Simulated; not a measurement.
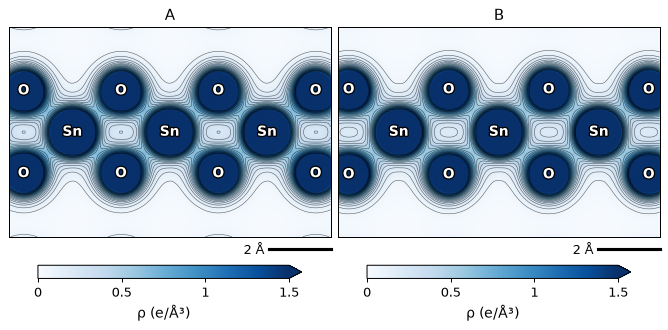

SnO2. The valence electron density of two cells that differ in size, on the (110) plane of each (indices in the axes of the calculation cell), at one length scale and on one colour scale; one has 13.6 and the other 14.8 Å³ an atom.

Computed with an electronic-structure code, Kohn-Sham DFT of a periodic cell, PBEsol, built-in PAW.

In a PAW calculation such maps are meaningful between the atoms, not at the nuclei.

Q: Which is the denser cell? Describe the effect of the change.

A: Panel A is the smaller cell, by 8 % in volume. From the larger cell to the smaller, the shortest Sn–O contact goes from 2.14 to 2.08 Å, and the density at its midpoint from 0.59 to 0.66 e/Å³; the pressure goes from −8 to 4.4 GPa; the Kohn–Sham gap goes from 1.7 eV to 2.3 eV.

Of two timed runs behind this (PBEsol single point; inputs of 3 atoms), the shorter took 4.9 s of wall time and the longer 6.1 s, on one thread of Intel Xeon at 2.3 GHz. The hosts were shared, and the program was a development build.
